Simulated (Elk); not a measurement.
## Optical-spectrum calculation, with input and output: GaCo (part 2 of 2)

Continued. System: GaCo (Pm-3m, 2 atoms in the cell). Method: DFT, PBE, all-electron APW+lo, Dirac cores, scalar-relativistic bands with second-variational spin-orbit coupling (Elk 11.2.3 (patched build)); R·Gmax 8, 11×11×11 k-mesh. The structure derives from an entry of the Crystallography Open Database. It belongs to a series of runs on one base structure; here: absorption at the Co L2,3 edge.

Geometry of the input (Å; fractional positions):
```
2.8831  0.0000  0.0000
0.0000  2.8831  0.0000
0.0000  0.0000  2.8831
Ga 0.5000  0.5000  0.5000
Co 0.0000  0.0000  0.0000
```

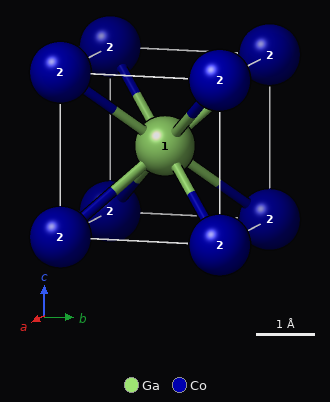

Figure 1. The input geometry (ball-and-stick view of the cell of the calculation, seen slightly off an axis; atoms are numbered from 1 in the order of the input).

**INFO.OUT, continued**
```
Total nuclear charge    :   -58.00000000
Total core charge       :    24.00000000
Total valence charge    :    34.00000000
Total excess charge     :    0.000000000
Total electronic charge :    58.00000000

Effective Wigner radius, rₛ :   0.8731450016

Number of empty states         :     28
Total number of valence states :     92
Total number of core states    :     24

Third-order local-orbitals added for an l without core states : T
Total number of local-orbitals :     47

Exchange-correlation functional :     20     0     0
 Perdew-Burke-Ernzerhof, Phys. Rev. Lett. 77, 3865 (1996)
 gradient requirement :    1
 generalised gradient approximation (GGA)

Smearing type :    3
 Fermi-Dirac
Smearing width :   0.1000000000E-01
Effective electronic temperature (K) :    3157.750248

Mixing type :    3
 Broyden mixing, J. Phys. A: Math. Gen. 17, L317 (1984)

Kohn-Sham potential initialised from atomic data

┌──────────────────────────────┐
│ Self-consistent loop started │
└──────────────────────────────┘

┌─────────────────┐
│ Loop number : 1 │
└─────────────────┘

Energies :
 Fermi                       :     0.23449316007407
 sum of occupied eigenvalues :     -1918.1659962903
 electron kinetic            :      3396.2063534487
 core electron kinetic       :      2736.1624784683
 Coulomb                     :     -6598.4696039400
 Coulomb potential           :     -5131.6174013014
 nuclear-nuclear             :     -563.24982436002
 electron-nuclear            :     -6957.4397277467
 Hartree                     :      922.21994816672
 Madelung                    :     -4032.6609032893
 xc potential                :     -182.67447119376
 xc effective B-field        :    -0.39954844216595E-01
 external B-field            :      0.0000000000000
 exchange                    :     -132.82197420689
 correlation                 :     -2.8083334402971
 electron entropic           :    -0.13443990482843E-01
 total energy                :     -3337.9070021289
 (external B-field energy excluded from total)

Charges :
 core                        :    24.00000000
 valence                     :    34.00000000
 interstitial                :    2.842215579
 muffin-tins (core leakage)
  species : 1 (Ga)
   atom 1                    :    29.08282198     (  0.2699958071E-02)
  species : 2 (Co)
   atom 1                    :    26.07496244     (  0.1546623373E-02)
 total in muffin-tins        :    55.15778442
 total calculated charge     :    57.99554726
 total charge                :    58.00000000
 error                       :   0.4452741101E-02

Moments :
 interstitial                :  -0.1007386193
 muffin-tins
  species : 1 (Ga)
   atom 1                    :  -0.6411723978E-01
  species : 2 (Co)
   atom 1                    :    1.339382374
 total in muffin-tins        :    1.275265134
 total moment                :    1.174526515

┌─────────────────┐
│ Loop number : 2 │
└─────────────────┘

Energies :
 Fermi                       :     0.23691537429592
 sum of occupied eigenvalues :     -1918.1055697603
 electron kinetic            :      3396.4354055774
 core electron kinetic       :      2736.0533897856
 Coulomb                     :     -6598.3655663851
 Coulomb potential           :     -5131.7278430336
 nuclear-nuclear             :     -563.24982436002
 electron-nuclear            :     -6957.1149642439
 Hartree                     :      921.99922221883
 Madelung                    :     -4032.5016448682
 xc potential                :     -182.74059920902
 xc effective B-field        :    -0.40349422583523E-01
 external B-field            :      0.0000000000000
 exchange                    :     -132.80728072924
 correlation                 :     -2.8083424613871
 electron entropic           :    -0.13477000250720E-01
 total energy                :     -3337.5592609985
 (external B-field energy excluded from total)

Charges :
 core                        :    24.00000000
 valence                     :    34.00000000
 interstitial                :    2.851584200
 muffin-tins (core leakage)
  species : 1 (Ga)
   atom 1                    :    29.09164872     (  0.2694942239E-02)
  species : 2 (Co)
   atom 1                    :    26.05676708     (  0.1549739575E-02)
 total in muffin-tins        :    55.14841580
 total calculated charge     :    57.99554994
 total charge                :    58.00000000
 error                       :   0.4450056945E-02

Moments :
 interstitial                :  -0.1006662459
 muffin-tins
  species : 1 (Ga)
   atom 1                    :  -0.6438605560E-01
  species : 2 (Co)
   atom 1                    :    1.346724306
 total in muffin-tins        :    1.282338250
 total moment                :    1.181672004

RMS change in Kohn-Sham potential (target) :    2.658282644     (  0.1000000000E-05)
Absolute change in total energy (target)   :   0.3477411304     (  0.1000000000E-04)

[... loops left out ...]

┌──────────────────┐
│ Loop number : 41 │
└──────────────────┘

Energies :
 Fermi                       :     0.36289244380663
 sum of occupied eigenvalues :     -1912.7801453692
 electron kinetic            :      3395.7548895857
 core electron kinetic       :      2736.1768705254
 Coulomb                     :     -6597.8591895710
 Coulomb potential           :     -5132.4607540377
 nuclear-nuclear             :     -563.24982436002
 electron-nuclear            :     -6955.2287166813
 Hartree                     :      920.61935147028
 Madelung                    :     -4031.6288125522
 xc potential                :     -176.07428091721
 xc effective B-field        :    -0.51934144484363E-11
 external B-field            :      0.0000000000000
 exchange                    :     -132.66876678017
 correlation                 :     -2.8103419459114
 electron entropic           :    -0.13312702783812E-01
 total energy                :     -3337.5967214142
 (external B-field energy excluded from total)

Charges :
 core                        :    24.00000000
 valence                     :    34.00000000
 interstitial                :    2.934471851
 muffin-tins (core leakage)
  species : 1 (Ga)
   atom 1                    :    29.29239998     (  0.2516979513E-02)
  species : 2 (Co)
   atom 1                    :    25.77312817     (  0.1567317708E-02)
 total in muffin-tins        :    55.06552815
 total calculated charge     :    57.99573618
 total charge                :    58.00000000
 error                       :   0.4263821641E-02

Moments :
 interstitial                :  -0.9367362483E-06
 muffin-tins
  species : 1 (Ga)
   atom 1                    :  -0.1860525191E-06
  species : 2 (Co)
   atom 1                    :   0.3538728019E-05
 total in muffin-tins        :   0.3352675500E-05
 total moment                :   0.2415939251E-05

RMS change in Kohn-Sham potential (target) :   0.3279215526E-06 (  0.1000000000E-05)
Absolute change in total energy (target)   :   0.2934035820E-05 (  0.1000000000E-04)

Convergence targets achieved

┌──────────────────┐
│ Loop number : 42 │
└──────────────────┘

Energies :
 Fermi                       :     0.36289244186153
 sum of occupied eigenvalues :     -1912.7801454312
 electron kinetic            :      3395.7548896405
 core electron kinetic       :      2736.1768705840
 Coulomb                     :     -6597.8591896937
 Coulomb potential           :     -5132.4607537811
 nuclear-nuclear             :     -563.24982436002
 electron-nuclear            :     -6955.2287171892
 Hartree                     :      920.61935185549
 Madelung                    :     -4031.6288128031
 xc potential                :     -176.07428129060
 xc effective B-field        :    -0.51742828568067E-11
 external B-field            :      0.0000000000000
 exchange                    :     -132.66876680340
 correlation                 :     -2.8103419459162
 electron entropic           :    -0.13312702709078E-01
 total energy                :     -3337.5967215052
 (external B-field energy excluded from total)

Charges :
 core                        :    24.00000000
 valence                     :    34.00000000
 interstitial                :    2.934471838
 muffin-tins (core leakage)
  species : 1 (Ga)
   atom 1                    :    29.29239997     (  0.2516979515E-02)
  species : 2 (Co)
   atom 1                    :    25.77312820     (  0.1567317703E-02)
 total in muffin-tins        :    55.06552816
 total calculated charge     :    57.99573618
 total charge                :    58.00000000
 error                       :   0.4263821639E-02

Moments :
 interstitial                :  -0.9304313525E-06
 muffin-tins
  species : 1 (Ga)
   atom 1                    :  -0.1861871789E-06
  species : 2 (Co)
   atom 1                    :   0.3518255293E-05
 total in muffin-tins        :   0.3332068114E-05
 total moment                :   0.2401636762E-05

┌──────────────────────────────┐
│ Self-consistent loop stopped │
└──────────────────────────────┘

Warning : the lowest level lies among the core levels :   -27.99564269      -3.063743051

Warning : core states of species 1 leak from the muffin-tin :   0.2516979515E-02

Warning : core states of species 2 leak from the muffin-tin :   0.1567317703E-02

Warning : degenerate sets left as the solver has them : 186

Wrote STATE.OUT
```

**File EVALCORE.OUT**
```
Species :    1 (Ga), atom :    1
 n =  1, l =  0, k =  1 :   -375.3092220
 n =  2, l =  0, k =  1 :   -45.84449023
 n =  2, l =  1, k =  1 :   -40.52094692
 n =  2, l =  1, k =  2 :   -39.50469812
 n =  3, l =  0, k =  1 :   -4.917104923
 n =  3, l =  1, k =  1 :   -3.196951816
 n =  3, l =  1, k =  2 :   -3.063743051

Species :    2 (Co), atom :    1
 n =  1, l =  0, k =  1 :   -278.3598531
 n =  2, l =  0, k =  1 :   -32.38029200
 n =  3, l =  0, k =  1 :   -3.114847989
```

**File LINENGY.OUT**
```
Species : 1 (Ga), atom : 1
 APW functions :
  l = 0, energy derivative = 0 :   0.1500000000
  l = 1, energy derivative = 0 :   0.1500000000
  l = 2, energy derivative = 0 :   0.1500000000
  l = 3, energy derivative = 0 :   0.1500000000
  l = 4, energy derivative = 0 :   0.1500000000
  l = 5, energy derivative = 0 :   0.1500000000
  l = 6, energy derivative = 0 :   0.1500000000
  l = 7, energy derivative = 0 :   0.1500000000
  l = 8, energy derivative = 0 :   0.1500000000
  l = 9, energy derivative = 0 :   0.1500000000
  l = 10, energy derivative = 0 :   0.1500000000
 local-orbital functions :
  l.o. = 1, l = 0, energy derivative = 0 :   0.1500000000
  l.o. = 1, l = 0, energy derivative = 1 :   0.1500000000
  l.o. = 2, l = 1, energy derivative = 0 :   0.1500000000
  l.o. = 2, l = 1, energy derivative = 1 :   0.1500000000
  l.o. = 3, l = 2, energy derivative = 0 :   0.1500000000
  l.o. = 3, l = 2, energy derivative = 1 :   0.1500000000
  l.o. = 4, l = 2, energy derivative = 0 :   0.1500000000
  l.o. = 4, l = 2, energy derivative = 0 :  -0.1748480580
  l.o. = 5, l = 2, energy derivative = 0 :   0.1500000000
  l.o. = 5, l = 2, energy derivative = 1 :   0.1500000000
  l.o. = 5, l = 2, energy derivative = 2 :   0.1500000000

Species : 2 (Co), atom : 1
 APW functions :
  l = 0, energy derivative = 0 :   0.1500000000
  l = 1, energy derivative = 0 :   0.1500000000
  l = 2, energy derivative = 0 :   0.1500000000
  l = 3, energy derivative = 0 :   0.1500000000
  l = 4, energy derivative = 0 :   0.1500000000
  l = 5, energy derivative = 0 :   0.1500000000
  l = 6, energy derivative = 0 :   0.1500000000
  l = 7, energy derivative = 0 :   0.1500000000
  l = 8, energy derivative = 0 :   0.1500000000
  l = 9, energy derivative = 0 :   0.1500000000
  l = 10, energy derivative = 0 :   0.1500000000
 local-orbital functions :
  l.o. = 1, l = 0, energy derivative = 0 :   0.1500000000
  l.o. = 1, l = 0, energy derivative = 1 :   0.1500000000
  l.o. = 2, l = 1, energy derivative = 0 :   0.1500000000
  l.o. = 2, l = 1, energy derivative = 1 :   0.1500000000
  l.o. = 3, l = 2, energy derivative = 0 :   0.1500000000
  l.o. = 3, l = 2, energy derivative = 1 :   0.1500000000
  l.o. = 4, l = 1, energy derivative = 0 :   0.1500000000
  l.o. = 4, l = 1, energy derivative = 0 :   -1.766614050
  l.o. = 5, l = 2, energy derivative = 0 :   0.1500000000
  l.o. = 5, l = 2, energy derivative = 0 :   0.3559468285
  l.o. = 6, l = 1, energy derivative = 0 :   0.1500000000
  l.o. = 6, l = 1, energy derivative = 0 :   -27.63649219
  l.o. = 7, l = 1, energy derivative = 0 :   0.1500000000
  l.o. = 7, l = 1, energy derivative = 1 :   0.1500000000
  l.o. = 7, l = 1, energy derivative = 2 :   0.1500000000
  l.o. = 8, l = 2, energy derivative = 0 :   0.1500000000
  l.o. = 8, l = 2, energy derivative = 1 :   0.1500000000
  l.o. = 8, l = 2, energy derivative = 2 :   0.1500000000
```

**Summary**

```json
{"quantity": "outcome", "value": "converged"}
{"quantity": "space group (tolerance 0.01 Å)", "value": "Pm-3m (221)"}
{"quantity": "total energy", "value": "−3337.596722 hartree"}
{"quantity": "Fermi energy", "value": "0.362892 hartree"}
{"quantity": "hardware", "value": "1 CPU thread, shared host"}
{"quantity": "wall time", "value": "19 min"}
{"quantity": "peak memory", "value": "0.22 GiB"}
```

**Remarks**

The electronic state found may not be the lowest one. The program warns: spin-orbit splittings by the second variation are low, by 9 per cent in xenon's p shell and 22 in radon's: local-orbitals by j (lorbdm 7 and 8, zora) mend levels alone; the lowest level lies among the core levels :   -27.99564269      -3.063743051 is it the species file's wish, or a core state in the basis a second time?; core states of species 1 leak from the muffin-tin; core states of species 2 leak from the muffin-tin; degenerate sets left as the solver has them.
